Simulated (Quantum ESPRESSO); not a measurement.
## Electronic-structure run of C (part 1 of 2)

- system: C (Fd-3m, 2 atoms in the cell)
- method: Kohn-Sham DFT of a periodic cell, PBEsol, SG15 PBE 1.2, no spin polarisation (Quantum ESPRESSO 7.5)

The structure derives from an entry of the Crystallography Open Database.

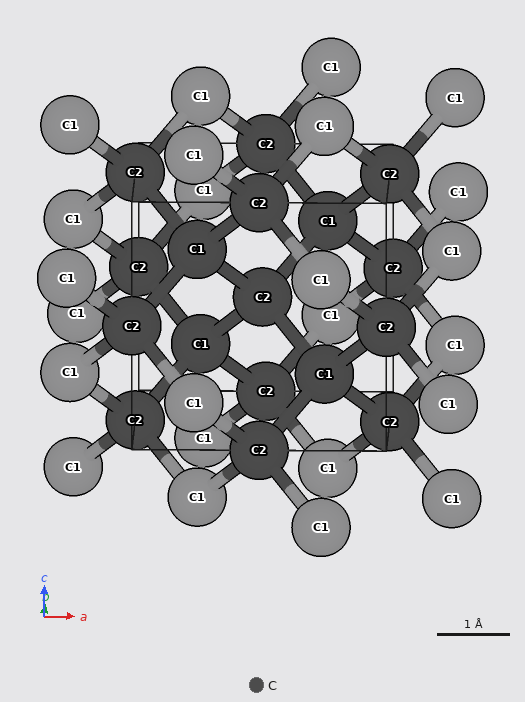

The input geometry (ball-and-stick view of the cell 4 times as large as that of the calculation, set on its symmetry axes, seen at an oblique angle; neighbours outside the cell are drawn fainter; atoms are numbered from 1 in the order of the input). An atom can appear more than once, as a periodic image. Near neighbours in the periodic cell (some may lie outside the picture): C has 4 C at 1.54 Å.

## Input file
```
&CONTROL
  calculation = 'scf'
  prefix = 'pwscf'
  outdir = './tmp'
  pseudo_dir = './pseudo'
  tprnfor = .true.
  tstress = .true.
  disk_io = 'low'
/
&SYSTEM
  ibrav = 0
  nat = 2
  ntyp = 1
  ecutwfc = 88
  nbnd = 9
  input_dft = 'pbesol'
  occupations = 'smearing'
  smearing = 'fd'
  degauss = 0.00367493
/
&ELECTRONS
  conv_thr = 4d-10
  electron_maxstep = 120
  mixing_beta = 0.5
/
ATOMIC_SPECIES
C     12.0110 C_ONCV_PBE-1.2.upf
CELL_PARAMETERS angstrom
   0.0000000000    1.7833700000    1.7833700000
   1.7833700000    0.0000000000    1.7833700000
   1.7833700000    1.7833700000    0.0000000000
ATOMIC_POSITIONS crystal
C      0.7500000000    0.7500000000    0.7500000000
C      0.5000000000    0.5000000000    0.5000000000
K_POINTS automatic
13 13 13 0 0 0
```

## File bands.in
```
&CONTROL
  calculation = 'bands'
  prefix = 'pwscf'
  outdir = './tmp'
  pseudo_dir = './pseudo'
  disk_io = 'low'
  verbosity = 'high'
/
&SYSTEM
  ibrav = 0
  nat = 2
  ntyp = 1
  ecutwfc = 88
  nbnd = 9
  input_dft = 'pbesol'
  occupations = 'smearing'
  smearing = 'fd'
  degauss = 0.00367493
/
&ELECTRONS
  conv_thr = 1d-08
  electron_maxstep = 120
  mixing_beta = 0.5
  diago_full_acc = .true.
  startingwfc = 'random'
/
ATOMIC_SPECIES
C     12.0110 C_ONCV_PBE-1.2.upf
CELL_PARAMETERS angstrom
   0.0000000000    1.7833700000    1.7833700000
   1.7833700000    0.0000000000    1.7833700000
   1.7833700000    1.7833700000    0.0000000000
ATOMIC_POSITIONS crystal
C      0.7500000000    0.7500000000    0.7500000000
C      0.5000000000    0.5000000000    0.5000000000
K_POINTS crystal
60
 0.0000000000  0.0000000000  0.0000000000 1
 0.0625000000  0.0000000000  0.0625000000 1
 0.1250000000  0.0000000000  0.1250000000 1
 0.1875000000  0.0000000000  0.1875000000 1
 0.2500000000  0.0000000000  0.2500000000 1
 0.3125000000  0.0000000000  0.3125000000 1
 0.3750000000  0.0000000000  0.3750000000 1
 0.4375000000  0.0000000000  0.4375000000 1
 0.5000000000  0.0000000000  0.5000000000 1
 0.5000000000  0.0625000000  0.5625000000 1
 0.5000000000  0.1250000000  0.6250000000 1
 0.5000000000  0.1875000000  0.6875000000 1
 0.5000000000  0.2500000000  0.7500000000 1
 0.4375000000  0.3125000000  0.7500000000 1
 0.3750000000  0.3750000000  0.7500000000 1
 0.3375000000  0.3375000000  0.6750000000 1
 0.3000000000  0.3000000000  0.6000000000 1
 0.2625000000  0.2625000000  0.5250000000 1
 0.2250000000  0.2250000000  0.4500000000 1
 0.1875000000  0.1875000000  0.3750000000 1
 0.1500000000  0.1500000000  0.3000000000 1
 0.1125000000  0.1125000000  0.2250000000 1
 0.0750000000  0.0750000000  0.1500000000 1
 0.0375000000  0.0375000000  0.0750000000 1
 0.0000000000  0.0000000000  0.0000000000 1
 0.0625000000  0.0625000000  0.0625000000 1
 0.1250000000  0.1250000000  0.1250000000 1
 0.1875000000  0.1875000000  0.1875000000 1
 0.2500000000  0.2500000000  0.2500000000 1
 0.3125000000  0.3125000000  0.3125000000 1
 0.3750000000  0.3750000000  0.3750000000 1
 0.4375000000  0.4375000000  0.4375000000 1
 0.5000000000  0.5000000000  0.5000000000 1
 0.5250000000  0.4500000000  0.5250000000 1
 0.5500000000  0.4000000000  0.5500000000 1
 0.5750000000  0.3500000000  0.5750000000 1
 0.6000000000  0.3000000000  0.6000000000 1
 0.6250000000  0.2500000000  0.6250000000 1
 0.5833333333  0.2500000000  0.6666666667 1
 0.5416666667  0.2500000000  0.7083333333 1
 0.5000000000  0.2500000000  0.7500000000 1
 0.5000000000  0.2857142857  0.7142857143 1
 0.5000000000  0.3214285714  0.6785714286 1
 0.5000000000  0.3571428571  0.6428571429 1
 0.5000000000  0.3928571429  0.6071428571 1
 0.5000000000  0.4285714286  0.5714285714 1
 0.5000000000  0.4642857143  0.5357142857 1
 0.5000000000  0.5000000000  0.5000000000 1
 0.4821428571  0.4821428571  0.5357142857 1
 0.4642857143  0.4642857143  0.5714285714 1
 0.4464285714  0.4464285714  0.6071428571 1
 0.4285714286  0.4285714286  0.6428571429 1
 0.4107142857  0.4107142857  0.6785714286 1
 0.3928571429  0.3928571429  0.7142857143 1
 0.3750000000  0.3750000000  0.7500000000 1
 0.6250000000  0.2500000000  0.6250000000 1
 0.5937500000  0.1875000000  0.5937500000 1
 0.5625000000  0.1250000000  0.5625000000 1
 0.5312500000  0.0625000000  0.5312500000 1
 0.5000000000  0.0000000000  0.5000000000 1
```

Hardware: 1 thread of Arm Neoverse V1, 24 GiB of memory available, shared host.

Command:
```bash
OMP_NUM_THREADS=1 pw.x -in pw.in > pw.out
OMP_NUM_THREADS=1 pw.x -in bands.in > bands.out
```

## Log
```
This program is part of the open-source Quantum ESPRESSO suite
     for quantum simulation of materials; please cite
         "P. Giannozzi et al., J. Phys.:Condens. Matter 21 395502 (2009);
         "P. Giannozzi et al., J. Phys.:Condens. Matter 29 465901 (2017);
         "P. Giannozzi et al., J. Chem. Phys. 152 154105 (2020);
          URL
     in publications or presentations arising from this work. More details at

     IMPORTANT: XC functional enforced from input :
     Exchange-correlation= PBESOL
                           (   1   4  10   8   0   0   0)
     Any further DFT definition will be discarded
     Please, verify this is what you really want

     Message from routine setup:
     using ibrav=0 with symmetry is DISCOURAGED, use correct ibrav instead

     G-vector sticks info
     --------------------
     sticks:   dense  smooth     PW     G-vecs:    dense   smooth      PW
     Sum         559     559    169                 8609     8609    1471

     Using Slab Decomposition

     bravais-lattice index     =            0
     lattice parameter (alat)  =       4.7660  a.u.
     unit-cell volume          =      76.5510 (a.u.)^3
     number of atoms/cell      =            2
     number of atomic types    =            1
     number of electrons       =         8.00
     number of Kohn-Sham states=            9
     kinetic-energy cutoff     =      88.0000  Ry
     charge density cutoff     =     352.0000  Ry
     scf convergence threshold =      4.0E-10
     mixing beta               =       0.5000
     number of iterations used =            8  plain     mixing
     Exchange-correlation= PBESOL
                           (   1   4  10   8   0   0   0)

     celldm(1)=   4.766014  celldm(2)=   0.000000  celldm(3)=   0.000000
     celldm(4)=   0.000000  celldm(5)=   0.000000  celldm(6)=   0.000000

     crystal axes: (cart. coord. in units of alat)
               a(1) = (   0.000000   0.707107   0.707107 )
               a(2) = (   0.707107   0.000000   0.707107 )
               a(3) = (   0.707107   0.707107   0.000000 )

     reciprocal axes: (cart. coord. in units 2 pi/alat)
               b(1) = ( -0.707107  0.707107  0.707107 )
               b(2) = (  0.707107 -0.707107  0.707107 )
               b(3) = (  0.707107  0.707107 -0.707107 )

     PseudoPot. # 1 for C  read from file:
     C_ONCV_PBE-1.2.upf
     Pseudo is Norm-conserving, Zval =  4.0
     Generated using ONCVPSP code by D. R. Hamann
     Using radial grid of  602 points,  4 beta functions with:
                l(1) =   0
                l(2) =   0
                l(3) =   1
                l(4) =   1

     atomic species   valence    mass     pseudopotential
     C                 4.00    12.01100     C ( 1.00)

     48 Sym. Ops., with inversion, found (24 have fractional translation)

   Cartesian axes

     site n.     atom                  positions (alat units)
         1        C      tau(   1) = (   1.0606602   1.0606602   1.0606602  )
         2        C      tau(   2) = (   0.7071068   0.7071068   0.7071068  )

     number of k points=    84  Fermi-Dirac smearing, width (Ry)=  0.0037
                       cart. coord. in units 2pi/alat
        k(    1) = (   0.0000000   0.0000000   0.0000000), wk =   0.0009103
        k(    2) = (   0.0543928   0.0543928  -0.0543928), wk =   0.0072827
        k(    3) = (   0.1087857   0.1087857  -0.1087857), wk =   0.0072827
        k(    4) = (   0.1631785   0.1631785  -0.1631785), wk =   0.0072827
        k(    5) = (   0.2175713   0.2175713  -0.2175713), wk =   0.0072827
        k(    6) = (   0.2719641   0.2719641  -0.2719641), wk =   0.0072827
        k(    7) = (   0.3263570   0.3263570  -0.3263570), wk =   0.0072827
        k(    8) = (   0.1087857  -0.0000000   0.0000000), wk =   0.0054620
        k(    9) = (   0.1631785   0.0543928  -0.0543928), wk =   0.0218480
        k(   10) = (   0.2175713   0.1087857  -0.1087857), wk =   0.0218480
        k(   11) = (   0.2719641   0.1631785  -0.1631785), wk =   0.0218480
        k(   12) = (   0.3263570   0.2175713  -0.2175713), wk =   0.0218480
        k(   13) = (   0.3807498   0.2719641  -0.2719641), wk =   0.0218480
        k(   14) = (  -0.2719641  -0.3807498   0.3807498), wk =   0.0218480
        k(   15) = (  -0.2175713  -0.3263570   0.3263570), wk =   0.0218480
        k(   16) = (  -0.1631785  -0.2719641   0.2719641), wk =   0.0218480
        k(   17) = (  -0.1087857  -0.2175713   0.2175713), wk =   0.0218480
        k(   18) = (  -0.0543928  -0.1631785   0.1631785), wk =   0.0218480
        k(   19) = (   0.0000000  -0.1087857   0.1087857), wk =   0.0109240
        k(   20) = (   0.2175713  -0.0000000   0.0000000), wk =   0.0054620
        k(   21) = (   0.2719641   0.0543928  -0.0543928), wk =   0.0218480
        k(   22) = (   0.3263570   0.1087857  -0.1087857), wk =   0.0218480
        k(   23) = (   0.3807498   0.1631785  -0.1631785), wk =   0.0218480
        k(   24) = (   0.4351426   0.2175713  -0.2175713), wk =   0.0218480
        k(   25) = (  -0.2175713  -0.4351426   0.4351426), wk =   0.0218480
        k(   26) = (  -0.1631785  -0.3807498   0.3807498), wk =   0.0218480
        k(   27) = (  -0.1087857  -0.3263570   0.3263570), wk =   0.0218480
        k(   28) = (  -0.0543928  -0.2719641   0.2719641), wk =   0.0218480
        k(   29) = (   0.0000000  -0.2175713   0.2175713), wk =   0.0109240
        k(   30) = (   0.3263570  -0.0000000   0.0000000), wk =   0.0054620
        k(   31) = (   0.3807498   0.0543928  -0.0543928), wk =   0.0218480
        k(   32) = (   0.4351426   0.1087857  -0.1087857), wk =   0.0218480
        k(   33) = (   0.4895355   0.1631785  -0.1631785), wk =   0.0218480
        k(   34) = (  -0.1631785  -0.4895355   0.4895355), wk =   0.0218480
        k(   35) = (  -0.1087857  -0.4351426   0.4351426), wk =   0.0218480
        k(   36) = (  -0.0543928  -0.3807498   0.3807498), wk =   0.0218480
        k(   37) = (   0.0000000  -0.3263570   0.3263570), wk =   0.0109240
        k(   38) = (   0.4351426  -0.0000000   0.0000000), wk =   0.0054620
        k(   39) = (   0.4895355   0.0543928  -0.0543928), wk =   0.0218480
        k(   40) = (   0.5439283   0.1087857  -0.1087857), wk =   0.0218480
        k(   41) = (  -0.1087857  -0.5439283   0.5439283), wk =   0.0218480
        k(   42) = (  -0.0543928  -0.4895355   0.4895355), wk =   0.0218480
        k(   43) = (   0.0000000  -0.4351426   0.4351426), wk =   0.0109240
        k(   44) = (   0.5439283  -0.0000000   0.0000000), wk =   0.0054620
        k(   45) = (   0.5983211   0.0543928  -0.0543928), wk =   0.0218480
        k(   46) = (  -0.0543928  -0.5983211   0.5983211), wk =   0.0218480
        k(   47) = (   0.0000000  -0.5439283   0.5439283), wk =   0.0109240
        k(   48) = (   0.6527140  -0.0000000   0.0000000), wk =   0.0054620
        k(   49) = (   0.0000000  -0.6527140   0.6527140), wk =   0.0109240
        k(   50) = (   0.2175713   0.1087857   0.0000000), wk =   0.0218480
        k(   51) = (   0.2719641   0.1631785  -0.0543928), wk =   0.0436959
        k(   52) = (   0.3263570   0.2175713  -0.1087857), wk =   0.0436959
        k(   53) = (   0.3807498   0.2719641  -0.1631785), wk =   0.0436959
        k(   54) = (  -0.2719641  -0.3807498   0.4895355), wk =   0.0436959
        k(   55) = (   0.3263570   0.1087857   0.0000000), wk =   0.0218480
        k(   56) = (   0.3807498   0.1631785  -0.0543928), wk =   0.0436959
        k(   57) = (   0.4351426   0.2175713  -0.1087857), wk =   0.0436959
        k(   58) = (  -0.2175713  -0.4351426   0.5439283), wk =   0.0436959
        k(   59) = (  -0.1631785  -0.3807498   0.4895355), wk =   0.0436959
        k(   60) = (  -0.1087857  -0.3263570   0.4351426), wk =   0.0436959
        k(   61) = (  -0.0543928  -0.2719641   0.3807498), wk =   0.0436959
        k(   62) = (   0.0000000  -0.2175713   0.3263570), wk =   0.0218480
        k(   63) = (   0.4351426   0.1087857   0.0000000), wk =   0.0218480
        k(   64) = (   0.4895355   0.1631785  -0.0543928), wk =   0.0436959
        k(   65) = (  -0.1631785  -0.4895355   0.5983211), wk =   0.0436959
        k(   66) = (  -0.1087857  -0.4351426   0.5439283), wk =   0.0436959
        k(   67) = (  -0.0543928  -0.3807498   0.4895355), wk =   0.0436959
        k(   68) = (   0.0000000  -0.3263570   0.4351426), wk =   0.0218480
        k(   69) = (   0.5439283   0.1087857   0.0000000), wk =   0.0218480
        k(   70) = (  -0.1087857  -0.5439283   0.6527140), wk =   0.0436959
        k(   71) = (  -0.0543928  -0.4895355   0.5983211), wk =   0.0436959
        k(   72) = (   0.0000000  -0.4351426   0.5439283), wk =   0.0218480
        k(   73) = (  -0.0543928  -0.5983211   0.7071068), wk =   0.0218480
        k(   74) = (   0.0000000  -0.5439283   0.6527140), wk =   0.0218480
        k(   75) = (   0.4351426   0.2175713   0.0000000), wk =   0.0218480
        k(   76) = (  -0.2175713  -0.4351426   0.6527140), wk =   0.0436959
        k(   77) = (  -0.1631785  -0.3807498   0.5983211), wk =   0.0436959
        k(   78) = (  -0.1631785  -0.4895355   0.7071068), wk =   0.0218480
        k(   79) = (  -0.1087857  -0.4351426   0.6527140), wk =   0.0436959
        k(   80) = (  -0.0543928  -0.3807498   0.5983211), wk =   0.0436959
        k(   81) = (   0.0000000  -0.3263570   0.5439283), wk =   0.0218480
        k(   82) = (  -0.0543928  -0.4895355   0.7071068), wk =   0.0218480
        k(   83) = (   0.0000000  -0.4351426   0.6527140), wk =   0.0218480
        k(   84) = (  -0.0543928  -0.3807498   0.7071068), wk =   0.0218480

     Dense  grid:     8609 G-vectors     FFT dimensions: (  32,  32,  32)

     Initial potential from superposition of free atoms

     starting charge       7.9861, renormalised to       8.0000
     Starting wfcs are random

     Self-consistent Calculation

     iteration #  1     ecut=    88.00 Ry     beta= 0.50
     Davidson diagonalization with overlap
     ethr =  1.00E-02,  avg # of iterations =  8.3

     total energy              =     -22.74245511 Ry
     estimated scf accuracy    <       0.10731662 Ry

     iteration #  2     ecut=    88.00 Ry     beta= 0.50
     Davidson diagonalization with overlap
     ethr =  1.34E-03,  avg # of iterations =  1.0

     total energy              =     -22.74124403 Ry
     estimated scf accuracy    <       0.01500611 Ry

     iteration #  3     ecut=    88.00 Ry     beta= 0.50
     Davidson diagonalization with overlap
     ethr =  1.88E-04,  avg # of iterations =  2.3

     total energy              =     -22.74273137 Ry
     estimated scf accuracy    <       0.00011517 Ry

     iteration #  4     ecut=    88.00 Ry     beta= 0.50
     Davidson diagonalization with overlap
     ethr =  1.44E-06,  avg # of iterations =  6.1

     total energy              =     -22.74275721 Ry
     estimated scf accuracy    <       0.00000857 Ry

     iteration #  5     ecut=    88.00 Ry     beta= 0.50
     Davidson diagonalization with overlap
     ethr =  1.07E-07,  avg # of iterations =  1.8

     total energy              =     -22.74275832 Ry
     estimated scf accuracy    <       0.00000023 Ry

     iteration #  6     ecut=    88.00 Ry     beta= 0.50
     Davidson diagonalization with overlap
     ethr =  2.82E-09,  avg # of iterations =  2.0

     total energy              =     -22.74275834 Ry
     estimated scf accuracy    <       0.00000005 Ry

     iteration #  7     ecut=    88.00 Ry     beta= 0.50
     Davidson diagonalization with overlap
     ethr =  5.78E-10,  avg # of iterations =  1.0

     End of self-consistent calculation

          k = 0.0000 0.0000 0.0000 (  1067 PWs)   bands (ev):

    -8.1864  13.3633  13.3633  13.3633  18.8994  18.8994  18.8994  26.6717
    32.2840

          k = 0.0544 0.0544-0.0544 (  1049 PWs)   bands (ev):

    -8.0220  12.2887  13.0817  13.0817  19.2670  19.2670  19.5310  26.8056
    32.5654

          k = 0.1088 0.1088-0.1088 (  1058 PWs)   bands (ev):

    -7.5304  10.0061  12.4482  12.4482  20.0969  20.0969  20.5566  27.1917
    33.1923
```

Timing: the PBEsol band structure behind this (2 atoms in its input) took 13 s of wall time on one thread of Arm Neoverse V1. The machine was shared with other jobs.
